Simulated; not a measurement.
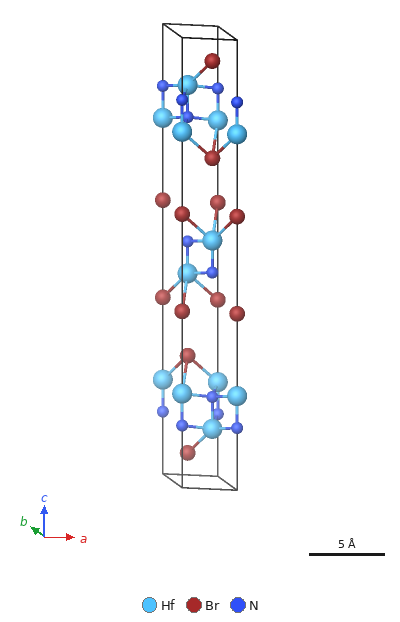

**Figure 1.** The structure (ball-and-stick view of the cell 3 times as large as that of the calculation, set on its symmetry axes, seen slightly off an axis).

# HfBrN: a changed input and its effect

System: HfBrN (R-3m, 6 atoms in the cell).
Method of run 1: DFT LDA, scalar-relativistic, plane waves, PAW, no spin polarisation.

The structure derives from a Materials Project entry. Text and figures count atoms from 1; the logs count them from 0 in places.

**Input, run 1**
```yaml
crystal:
  lattice:
    - [1.8782921846, 1.0844324984, 10.4905021246]
    - [-1.8782921846, 1.0844324984, 10.4905021246]
    - [0.0, -2.1688649968, 10.4905021247]
  atoms:
    - { symbol: Hf, position: [0.20923088, 0.20923088, 0.20923088] }
    - { symbol: Hf, position: [0.79076912, 0.79076912, 0.79076912] }
    - { symbol: Br, position: [0.39200148, 0.39200148, 0.39200148] }
    - { symbol: Br, position: [0.60799852, 0.60799852, 0.60799852] }
    - { symbol: "N", position: [0.13823176, 0.13823176, 0.13823176] }
    - { symbol: "N", position: [0.86176824, 0.86176824, 0.86176824] }
basis:
  ecutwfc: 420
kpoints:
  mp_grid: { grid: [9, 9, 9] }
hamiltonian:
  xc: lda
scf:
  occupations: { method: gaussian, width: 0.02 }
output:
  forces: true
  stress: true
  eigenvalues: true
```

Hardware: 1 thread of an Arm (aarch64) CPU, shared host.

**Output, shortened to warnings, some set-up lines, iterations and results (run 1)**
```
Basis set: ecut = 420 eV, 2507 PW (Γ), FFT grids on a1−a3, a2−a3, a3
Symmetry: 12 space group operations
k-points: 85 of 729
Initial density: superposition of atomic densities (neutral atoms: chi_scale 0, normalization atom), corrected by the library's trained network
[...]
SCF iter   1: F=—  HF=-37098.784191 eV  |F-HF|=—  |Δ(HF+E_count)|=         —  Δρ=9.80e-3  dr2=1.90e-1  ethr=1.77e-3  ⟨swp⟩=6.8  Hψ=14426  notcnv=0
SCF iter   2: F=—  HF=-37098.745890 eV  |F-HF|=—  |Δ(HF+E_count)|=   3.83e-2  Δρ=3.85e-3  dr2=1.89e-2  ethr=2.50e-4  ⟨swp⟩=2.1  Hψ=7212  notcnv=0  defer=206
SCF iter   3: F=—  HF=-37098.742071 eV  |F-HF|=—  |Δ(HF+E_count)|=   3.82e-3  Δρ=1.90e-3  dr2=4.66e-3  ethr=2.48e-5  ⟨swp⟩=2.0  Hψ=6529  notcnv=0  defer=121
SCF iter   4: F=—  HF=-37098.741018 eV  |F-HF|=—  |Δ(HF+E_count)|=   1.05e-3  Δρ=5.70e-4  dr2=3.11e-4  ethr=6.13e-6  ⟨swp⟩=2.4  Hψ=6033  notcnv=0  defer=121
SCF iter   5: F=—  HF=-37098.740965 eV  |F-HF|=—  |Δ(HF+E_count)|=   5.30e-5  Δρ=1.21e-4  dr2=2.67e-5  ethr=4.09e-7  ⟨swp⟩=2.0  Hψ=6251  notcnv=0  defer=121
SCF iter   6: F=—  HF=-37098.740953 eV  |F-HF|=—  |Δ(HF+E_count)|=   1.23e-5  Δρ=7.36e-5  dr2=5.94e-6  ethr=3.51e-8  ⟨swp⟩=2.0  Hψ=6682  notcnv=0  defer=121
SCF iter   7: F=—  HF=-37098.740954 eV  |F-HF|=—  |Δ(HF+E_count)|=   1.15e-6  Δρ=1.71e-5  dr2=7.44e-7  ethr=7.81e-9  ⟨swp⟩=2.0  Hψ=6901  notcnv=0  defer=121
SCF iter   8: F=-37098.740955 eV  HF=-37098.740955 eV  |F-HF|=1.43e-8  |Δ(HF+E_count)|=   3.50e-7  Δρ=6.12e-6  dr2=6.96e-8  ethr=1.32e-10  ⟨swp⟩=10.7  Hψ=17644  notcnv=0
SCF 1 converged in 8 iterations: F = -37098.740955 eV  dr2 = 6.96e-8
SCF converged after 8 iterations
Free energy (F): -37098.740955 eV
Harris-Foulkes:  -37098.740955 eV  (|F-HF|=1.43e-8)
Internal energy: -37098.740955 eV  (E = F + TS)
E sigma→0 (E₀):  -37098.740955 eV
Fermi energy:    9.000115 eV
--- Per-component energies (eV) ---
  E_band       = -484.080719
  E_kinetic    = 1354.743278
  E_local      = -23221.902550  (includes V_loc(G=0)·N_el)
  E_nonlocal   = -2229.207730
  E_hartree    = 10861.536485
  E_xc         = -1229.876948
  E_vxc        = -886.512520  (∫ρ·V_xc dr)
  E_paw        = -17924.015533  (= ΣΔE_a)
  E_vpaw       = 2775.723734  (= ΣTr[D̂ρ^β])
  E_aug_tail   = 0.000177  (compensation charges beyond the density's cutoff)
  E_ewald      = -4715.505730
  E_core_change = 5.487596  (= ΣΔE_core)
  E_smearing   = -0.000000  (= −TS)
  E_closure    = 0.000000  (closes the sum)
  Σ components = -37098.740955   (vs F -37098.740955, Δ=0.00e0)
--- Forces (eV/Å), atoms counted from 1 ---
  atom   1  Hf     0.00000000    -0.00000000    -1.20762215
  atom   2  Hf    -0.00000000     0.00000000     1.20762215
  atom   3  Br    -0.00000000     0.00000000     1.08560358
  atom   4  Br     0.00000000    -0.00000000    -1.08560358
  atom   5  N      0.00000000     0.00000000     0.25791311
  atom   6  N     -0.00000000    -0.00000000    -0.25791311
  max |Σ_I F_I| component: 4.44e-16 eV/Å
--- Stress (GPa, compression-positive) ---
      -16.162553       0.000000       0.000000
        0.000000     -16.162553       0.000000
        0.000000       0.000000     -14.742588
  P = ⅓ Tr σ = -15.6892 GPa (-156.892 kbar)
```

The input of run 2 differs as follows (lines with − go, lines with + come):
```diff
-    - [1.8782921846, 1.0844324984, 10.4905021246]
-    - [-1.8782921846, 1.0844324984, 10.4905021246]
-    - [0.0, -2.1688649968, 10.4905021247]
+    - [1.8022550443, 1.040532435, 10.0658249692]
+    - [-1.8022550443, 1.040532435, 10.0658249692]
+    - [0.0, -2.0810648699, 10.0658249692]
-  xc: lda
+  xc: pbesol
+  populations: true
```

Predict how the results change.

The total energies belong to different methods, so their difference says nothing on which is more stable or more accurate. The gap on the mesh goes from 1.78 to 1.83 eV. The pressure goes from −15.69 to −1.15 GPa. The largest force goes from 1.208 to 0.136 eV/Å. The volume per atom goes from 21.37 to 18.88 Å³. The functional changes from LDA to PBEsol. The number of SCF iterations is the same. The plane waves at Γ go from 2507 to 2181.

**Output, shortened to warnings, some set-up lines, iterations and results (run 2)**
```
Basis set: ecut = 420 eV, 2181 PW (Γ), FFT grids on a1−a3, a2−a3, a3, exchange–correlation on 50×50×144 points (8 copies of the dense FFT grid, shifted against one another)
Symmetry: 12 space group operations
k-points: 85 of 729
Initial density: superposition of atomic densities (neutral atoms: chi_scale 0, normalization atom), corrected by the library's trained network
[...]
SCF iter   1: F=—  HF=-37436.433322 eV  |F-HF|=—  |Δ(HF+E_count)|=         —  Δρ=8.99e-3  dr2=1.33e-1  ethr=1.77e-3  ⟨swp⟩=6.7  Hψ=14371  notcnv=0
SCF iter   2: F=—  HF=-37436.402201 eV  |F-HF|=—  |Δ(HF+E_count)|=   3.11e-2  Δρ=2.20e-3  dr2=9.15e-3  ethr=1.75e-4  ⟨swp⟩=2.4  Hψ=7331  notcnv=0  defer=193
SCF iter   3: F=—  HF=-37436.401200 eV  |F-HF|=—  |Δ(HF+E_count)|=   1.00e-3  Δρ=1.24e-3  dr2=1.69e-3  ethr=1.20e-5  ⟨swp⟩=2.7  Hψ=6770  notcnv=0  defer=193
SCF iter   4: F=—  HF=-37436.401253 eV  |F-HF|=—  |Δ(HF+E_count)|=   5.37e-5  Δρ=5.33e-4  dr2=2.63e-4  ethr=2.23e-6  ⟨swp⟩=2.4  Hψ=6405  notcnv=0  defer=193
SCF iter   5: F=—  HF=-37436.401326 eV  |F-HF|=—  |Δ(HF+E_count)|=   7.27e-5  Δρ=1.14e-4  dr2=2.45e-5  ethr=3.46e-7  ⟨swp⟩=2.4  Hψ=6301  notcnv=0  defer=193
SCF iter   6: F=—  HF=-37436.401343 eV  |F-HF|=—  |Δ(HF+E_count)|=   1.67e-5  Δρ=6.19e-5  dr2=5.41e-6  ethr=3.22e-8  ⟨swp⟩=2.9  Hψ=8306  notcnv=0  defer=193
SCF iter   7: F=—  HF=-37436.401349 eV  |F-HF|=—  |Δ(HF+E_count)|=   6.14e-6  Δρ=2.18e-5  dr2=9.10e-7  ethr=7.12e-9  ⟨swp⟩=2.0  Hψ=6957  notcnv=0  defer=193
SCF iter   8: F=-37436.401350 eV  HF=-37436.401350 eV  |F-HF|=4.39e-8  |Δ(HF+E_count)|=   1.08e-6  Δρ=4.43e-6  dr2=3.66e-8  ethr=1.32e-10  ⟨swp⟩=10.2  Hψ=20577  notcnv=0
SCF 1 converged in 8 iterations: F = -37436.401350 eV  dr2 = 3.66e-8
SCF converged after 8 iterations
Free energy (F): -37436.401350 eV
Harris-Foulkes:  -37436.401350 eV  (|F-HF|=4.39e-8)
Internal energy: -37436.401350 eV  (E = F + TS)
E sigma→0 (E₀):  -37436.401350 eV
Fermi energy:    11.101868 eV
--- Per-component energies (eV) ---
  E_band       = -316.853856
  E_kinetic    = 1373.509501
  E_local      = -22970.811432  (includes V_loc(G=0)·N_el)
  E_nonlocal   = -2242.413167
  E_hartree    = 10817.593177
  E_xc         = -1238.264421
  E_vxc        = -892.777700  (∫ρ·V_xc dr)
  E_paw        = -18264.305196  (= ΣΔE_a)
  E_vpaw       = 2780.450143  (= ΣTr[D̂ρ^β])
  E_aug_tail   = 0.000183  (compensation charges beyond the density's cutoff)
  E_ewald      = -4914.452916
  E_core_change = 2.742921  (= ΣΔE_core)
  E_smearing   = -0.000000  (= −TS)
  E_closure    = 0.000000  (closes the sum)
  Σ components = -37436.401350   (vs F -37436.401350, Δ=0.00e0)
--- Forces (eV/Å), atoms counted from 1 ---
  atom   1  Hf     0.00000000     0.00000000     0.03477556
  atom   2  Hf     0.00000000    -0.00000000    -0.03477556
  atom   3  Br     0.00000000     0.00000000     0.13597031
  atom   4  Br     0.00000000    -0.00000000    -0.13597031
  atom   5  N      0.00000000    -0.00000000    -0.05772851
  atom   6  N      0.00000000     0.00000000     0.05772851
  max |Σ_I F_I| component: 1.39e-17 eV/Å
--- Stress (GPa, compression-positive) ---
       -1.266350       0.000000       0.000000
        0.000000      -1.266350       0.000000
        0.000000       0.000000      -0.926960
  P = ⅓ Tr σ = -1.1532 GPa (-11.532 kbar)
--- Löwdin populations: 6 sites ---
  site symbol       q [e]
     0     Hf     25.0594
     1     Hf     25.0594
     2     Br      7.1497
     3     Br      7.1497
     4      N      5.6952
     5      N      5.6952
  spilling = 0.002518 (of n_electrons = 76.000000)
```

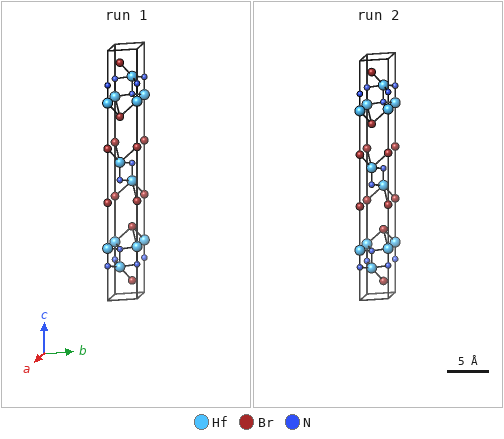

**Figure 2.** The two input geometries at one scale (ball-and-stick view of the cell 3 times as large as that of the calculation, set on its symmetry axes, seen slightly off an axis). No atom moves by more than 0.005 Å relative to the cell. The volume changes by −11.7 %, with a = b 3.757 → 3.605 Å (−4.0 %), c 31.472 → 30.197 Å (−4.0 %). Among the contacts that change: Br–Hf 2.991 → 2.870 Å, Hf–N 2.234 → 2.144 Å, Hf–N 2.214 → 2.124 Å.

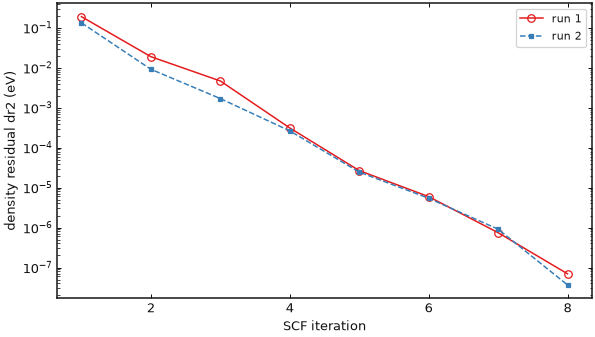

**Figure 3.** Convergence of the two runs: density residual dr2 against the SCF iteration. Run 1 takes 8 iterations in all, and run 2 takes 8.

**The two runs side by side**

| quantity | run 1 | run 2 |
| --- | --- | --- |
| outcome | converged | converged |
| free energy per atom (eV) | −6183.1235 | −6239.4002 |
| gap on the mesh (eV) | 1.78 | 1.83 |
| pressure (GPa) | −15.69 | −1.15 |
| volume per atom (Å³) | 21.37 | 18.88 |
| largest force (eV/Å) | 1.208 | 0.136 |
| SCF iterations | 8 | 8 |
| irreducible k-points | 85 | 85 |
| plane waves at Γ | 2507 | 2181 |
| wall time (shared host) | 26 s | 32 s |

For both runs: Spin–orbit coupling is left out, which matters for Hf. For run 1: The cell is under a tension of 15.7 GPa at this level, so it is not at its equilibrium volume.
